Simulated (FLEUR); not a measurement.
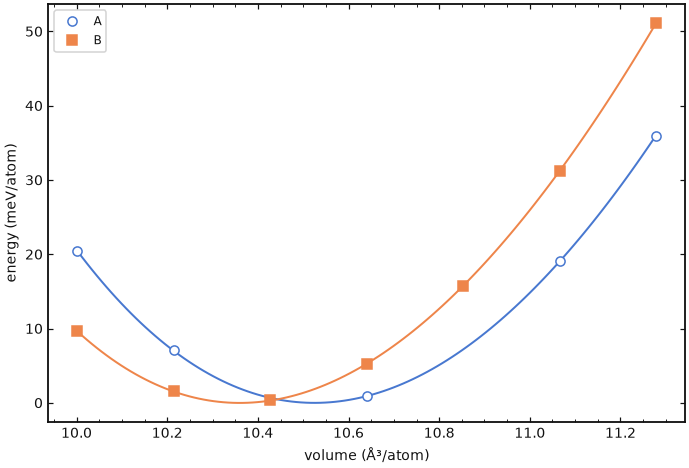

The figure compares two calculations of the energy against volume, each curve from its own zero. The first is for Co, space group P6_3/mmc (No. 194).

The cell holds 2 atoms.

Computed with FLEUR MaX-R8.1 (later development tree): all-electron LAPW DFT, collinear spins; energies at scaled volumes of the given cell, shape and fractions fixed, counted from the fit's minimum, third-order Birch-Murnaghan fit. Level: SCAN, collinear spin.

k mesh 12×12×7; occupations Fermi–Dirac; smearing width 0.05 eV; potentials all electron; program settings basis FLAPW, kmax 4.69 1/bohr.

In the second, the level changes from SCAN to PBEsol.

Which of A and B is the second calculation, and what did the change do?

B. The equilibrium volume falls from 10.53 to 10.36 Å³/atom (−1.6 %) and the bulk modulus hardly changes (235 and 234 GPa).

For both, limits of the calculation: the atomic fractions, and in a volume scan the shape, are frozen while scaling, which makes layered, chain and framework solids too stiff.

V0 and the bulk modulus come from third-order Birch–Murnaghan fits.
